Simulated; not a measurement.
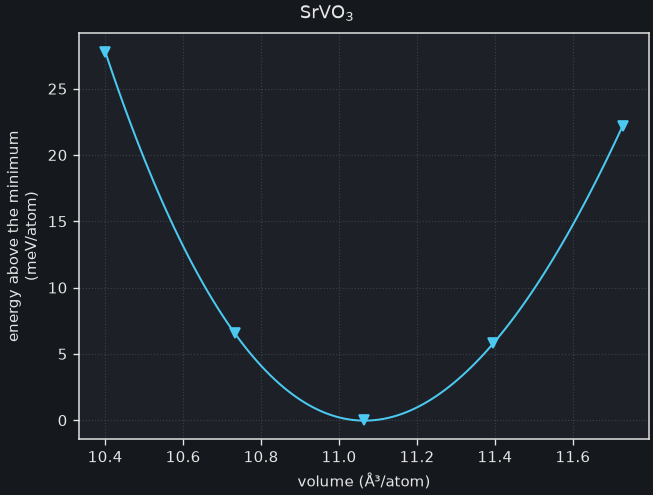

Plotted: energy above the minimum against volume for SrVO₃, space group Pm-3m (No. 221).

Starting cell:
```yaml
crystal:
  lattice:
    - [3.81032, 0.00000, 0.00000]
    - [0.00000, 3.81032, 0.00000]
    - [0.00000, 0.00000, 3.81032]
  atoms:
    - { symbol: Sr, position: [0.50000, 0.50000, 0.50000] }
    - { symbol: V, position: [0.00000, 0.00000, 0.00000] }
    - { symbol: O, position: [0.50000, 0.00000, 0.00000] }
    - { symbol: O, position: [0.00000, 0.50000, 0.00000] }
    - { symbol: O, position: [0.00000, 0.00000, 0.50000] }
```

Calculation: third-order Birch-Murnaghan fit to density functional energies at scaled volumes of the given relaxed cell, shape and atoms relaxed at each volume (as far as symmetry leaves them free); energies count from the fitted minimum; plane waves with PAW datasets, Γ-centred k mesh. Level: PBEsol, collinear spin.

```
       setting     value
   wave cutoff    420 eV
        k mesh  10×10×10
   occupations  Gaussian
smearing width    0.1 eV
```

This calculation gives: equilibrium volume 11.07 Å³/atom and bulk modulus 199 GPa.

Now the level changes from PBEsol to PBE. What happens?

The equilibrium volume rises from 11.07 to 11.49 Å³/atom (+3.8 %) and the bulk modulus falls from 199 to 179 GPa (−10 %).

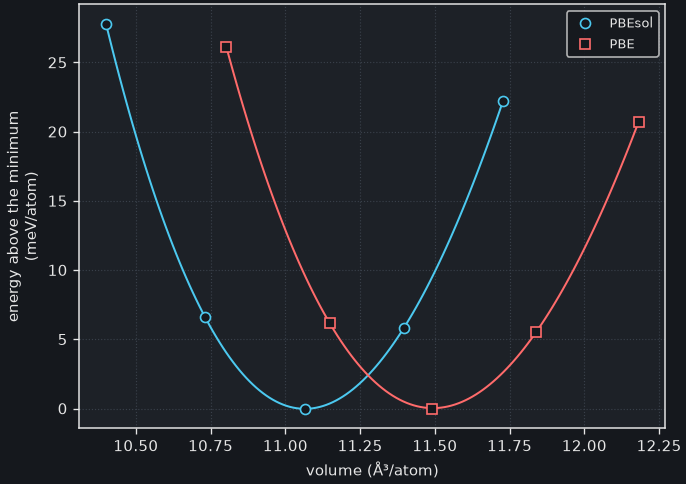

The two results together.

For both, limits of the calculation: another magnetic order may lie lower.

V0 and the bulk modulus come from third-order Birch–Murnaghan fits.

Wall times with 5 atoms in the input, where recorded: PBE single point (4 runs), 2.6 to 2.9 s each on 2 threads; PBEsol single point (4 runs), 6.7 to 7.5 s each on 2 threads; PBEsol cell relaxation, 59 s on one thread; PBE cell relaxation, 76 s on one thread. They ran on various AMD EPYC, Arm Neoverse and Intel Xeon processors. This isn't a like-for-like benchmark. The hosts were shared with other jobs. The program was a development build.
